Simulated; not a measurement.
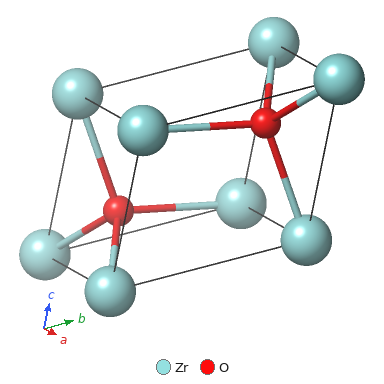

System: ZrO₂, space group Fm-3m (No. 225). The picture shows the cell.

Structure:
```
CELL_PARAMETERS angstrom
0.00000 2.54507 2.54507
2.54507 0.00000 2.54507
2.54507 2.54507 0.00000
ATOMIC_POSITIONS crystal
Zr 0.00000 0.00000 0.00000
O 0.75000 0.75000 0.75000
O 0.25000 0.25000 0.25000
```

Computed with an electronic-structure code: Born effective charges by linear response at the zone centre, in units of the proton charge, Cartesian axes of the given cell; plane-wave DFT, no spin polarisation. Level: PBE.

- k mesh: 9×9×9
- occupations: fixed
- potentials: built-in PAW
- wave cutoff: 420 eV
- density cutoff: 1680 eV
- program settings: xc grid level 2, xc grid task field_response

What does the calculation give for the mean Born effective charge of each atom? The cases: Zr; O 1; O 2.

The largest in size is that of Zr, 5.75 e, and the charges add up to 0.00 e. The charges are isotropic.

```tsv
atom	mean Born effective charge (e)
Zr	5.749
O 1	-2.874
O 2	-2.874
```

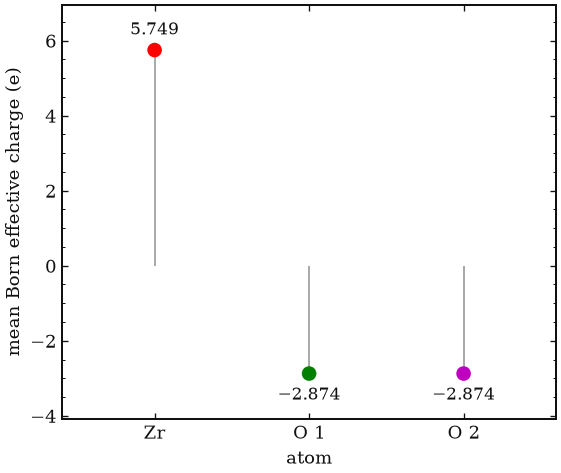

The run behind this (3 atoms in its input) took 7.3 s (wall time) on 2 threads of Arm Neoverse V1, with a peak memory of 0.4 GiB. The command was `dft run input.yaml --threads 2 --pin off --max-ram 5120MiB --backend cpu --events-out ev --progress --plain --runs-dir out`. The host was shared, so the time is rough. The program was a development build.
